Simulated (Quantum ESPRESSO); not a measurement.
# Energy of Al along an even scaling of the cell

System: Al (Im-3m, 1 atom in the cell).
Method: Kohn-Sham DFT of a periodic cell, LDA, GBRV 1.5 LDA, no spin polarisation (Quantum ESPRESSO 7.5).

The 7 runs differ only in the geometry, by an even scaling of the cell at fixed fractional positions. The structure derives from a Materials Project entry.

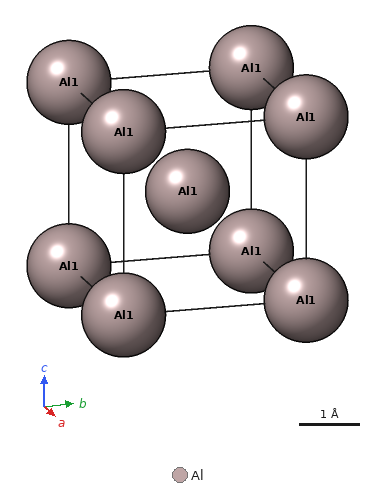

Figure 1. The structure of run 4 (spheres-only view of the cell 2 times as large as that of the calculation, set on its symmetry axes, seen slightly off an axis; atoms are numbered from 1 in the order of the input). An atom can appear more than once, as a periodic image.

### Input of run 4
```
&CONTROL
  calculation = 'scf'
  prefix = 'pwscf'
  outdir = './tmp'
  pseudo_dir = './pseudo'
  tprnfor = .true.
  tstress = .true.
  disk_io = 'nowf'
/
&SYSTEM
  ibrav = 0
  nat = 1
  ntyp = 1
  ecutwfc = 45
  ecutrho = 360
  nbnd = 6
  occupations = 'smearing'
  smearing = 'fd'
  degauss = 0.00367493
/
&ELECTRONS
  conv_thr = 2d-10
  electron_maxstep = 120
  mixing_beta = 0.5
/
ATOMIC_SPECIES
Al    26.9815 al_lda_v1.uspp.F.UPF
CELL_PARAMETERS angstrom
  -1.5912186900    1.5912186900    1.5912186900
   1.5912186900   -1.5912186900    1.5912186900
   1.5912186900    1.5912186900   -1.5912186900
ATOMIC_POSITIONS crystal
Al     0.0000000000    0.0000000000    0.0000000000
K_POINTS automatic
12 12 12 0 0 0
```

Command:
```bash
OMP_NUM_THREADS=1 mpirun -n 2 pw.x -nk 2 -in pw.in > pw.out
```

Run 6 differs from it as follows:
```diff
-  -1.5912186900    1.5912186900    1.5912186900
-   1.5912186900   -1.5912186900    1.5912186900
-   1.5912186900    1.5912186900   -1.5912186900
+  -1.6121581793    1.6121581793    1.6121581793
+   1.6121581793   -1.6121581793    1.6121581793
+   1.6121581793    1.6121581793   -1.6121581793
```

### Results, with one run withheld

| run | volume per atom (Å³) | free energy per atom, from the lowest run given (meV) | pressure (GPa) |
| --- | --- | --- | --- |
| 1 | 15.149 | 18.86 | 5.92 |
| 2 | 15.471 | 8.90 | 3.96 |
| 3 | 15.793 | 2.75 | 2.18 |
| 4 | 16.116 | 0.00 | 0.56 |
| 5 | 16.438 | 0.37 | −0.90 |
| 6 | 16.760 | ? | ? |
| 7 | 17.083 | 9.22 | −3.40 |

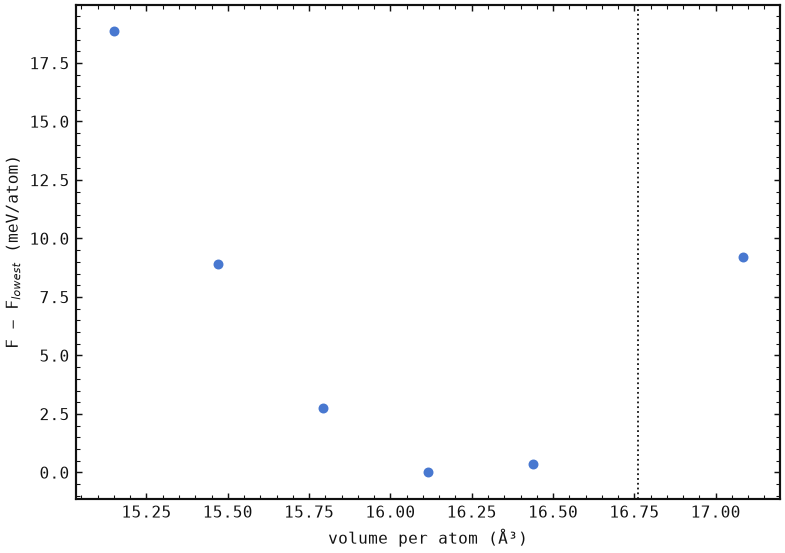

Figure 2. Free energy per atom of the runs given; the dotted line marks run 6.

What should run 6 give?

A cubic polynomial in V^(−2/3) (the Birch–Murnaghan form), fitted to the 6 runs given, misses them by at most 0.01 meV per atom. With x = V^(−2/3) − 0.15757 Å⁻², it reads F = 0.70148 + 1126 x + 3.5022e+05 x² + 1.5756e+05 x³ (meV per atom). At run 6 it gives 3.52 meV per atom, and the run itself gives 3.53. The slope of the fit gives a pressure −dF/dV of −2.22 GPa there, and the run prints −2.22 GPa. The fit has its minimum at 16.236 Å³ per atom, where V d²F/dV² gives 74.6 GPa: the bulk modulus at this level, since symmetry fixes the shape and the positions.

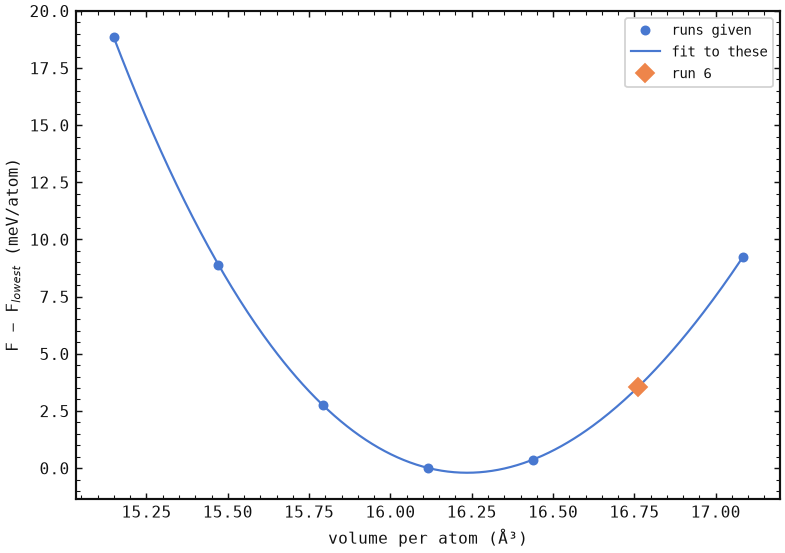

Figure 3. The fit and the withheld run.

### Some lines of the output (run 6)
```
[...]
     unit-cell volume          =     113.1044 (a.u.)^3
     number of k points=    72  Fermi-Dirac smearing, width (Ry)=  0.0037
     total energy              =      -6.63665119 Ry
     total energy              =      -6.63625870 Ry
     total energy              =      -6.63631903 Ry
     total energy              =      -6.63632033 Ry
     the Fermi energy is     7.4916 ev
!    total energy              =      -6.63632033 Ry
     The total energy is F=E-TS. E is the sum of the following terms:
     Computing stress (Cartesian axis) and pressure
          total   stress  (Ry/bohr**3)                   (kbar)     P=      -22.23
```

Cost: 7 timed runs behind this (LDA single point) took 1.9 to 2 s of wall time each (median 2 s), on 2 MPI ranks of Arm Neoverse V2. The hosts were shared, so the times are rough.
